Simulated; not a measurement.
Input

```
crystal:
  lattice:
    - [1.6006332147, 0.9241260174, 5.9978588841]
    - [-1.6006332147, 0.9241260174, 5.9978588841]
    - [0.0, -1.8482520348, 5.9978588841]
  atoms:
    - { symbol: W, position: [0.0, 0.0, 0.0] }
    - { symbol: S, position: [0.7503, 0.7503, 0.7503] }
    - { symbol: S, position: [0.581, 0.581, 0.581] }
basis:
  ecutwfc: 650.0
kpoints:
  mp_grid: { grid: [12, 12, 12] }
hamiltonian:
  xc: pbesol
scf:
  occupations: { method: gaussian, width: 0.05 }
output:
  forces: true
  stress: true
  eigenvalues: true
  write_density: true
  write_potential: true
  elf: true
  volumetric_format: npy
```

Run with:

```sh
dft run input.yaml --threads 1 --pin off --max-ram 2560MiB --backend cpu --events-out ev --progress --plain --runs-dir out
```

Below, planes, directions and counts refer to the conventional cell (a = 3.20 Å, b = 3.20 Å, c = 17.99 Å, α = 90.00°, β = 90.00°, γ = 120.00°).

Space group R3m; not relaxed (largest force 0.8 eV/Å).

Theory: DFT PBEsol, scalar-relativistic, plane waves, PAW.

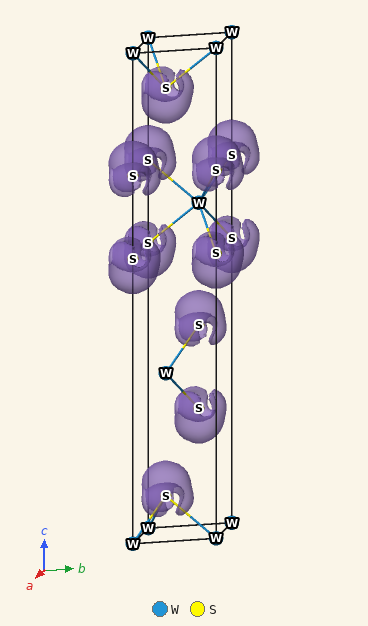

WS$_{2}$. Isosurface of the ELF at 0.8 (purple), seen slightly off an axis. Core shells and regions of very low density are left out. Sticks mark near contacts.

Question: Identify the bonds, lone pairs and shells in this picture.

Answer: The surface consists of six regions wrapped around S (the valence shell of each), counted in one cell of 9 atoms. Regions shared between cells count once.

Values along some short contacts:
W–S (2.38 Å): the ELF peaks at about 0.85 in the valence shell of S, 0.8 Å from its nucleus, and is about 0.50 at the midpoint.

Question: Does the calculation give a band gap?

Answer: It is gapped, with a Kohn–Sham gap of 0.62 eV on the k-point mesh, an upper bound to the gap of this method.

Cost: the PBEsol single point behind this (3 atoms in its input) took 50 s (wall time) on one thread of Arm Neoverse V1, with a peak memory of 0.59 GiB. The host was shared, and the program was a development build.
